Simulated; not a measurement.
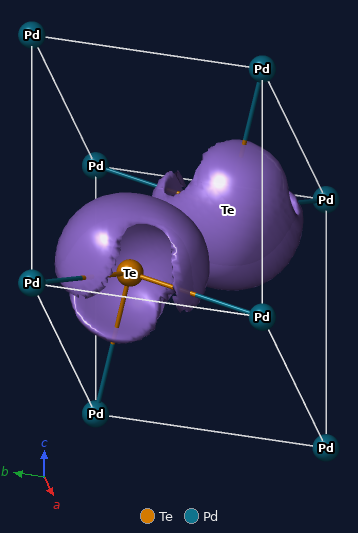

Figure. Te2Pd. Isosurface of the electron localisation function at 0.55 (purple), seen at an oblique angle. Core shells and regions of very low density are left out. Sticks mark near contacts.

Space group P-3m1; a structure generated by program, which may or may not match a known phase; not relaxed (largest force 0.3 eV/Å); computed pressure about −6 GPa in this cell.

Method: DFT LDA, scalar-relativistic, plane waves, PAW.

What do the ELF domains correspond to?

The ELF exceeds this value in two regions wrapped around Te (the valence shell of each), counted in one cell of 3 atoms. Any copies at cell faces, edges or corners count once.

Values along the shortest contacts:
Te–Pd (2.74 Å): the ELF is about 0.45 at the midpoint.

Run time: the LDA single point behind this (3 atoms in its input) needed 53 s on one thread of AMD EPYC 7R43 (Zen 3), with a peak memory of 0.73 GiB. The host was shared with other jobs. The program was a development build.
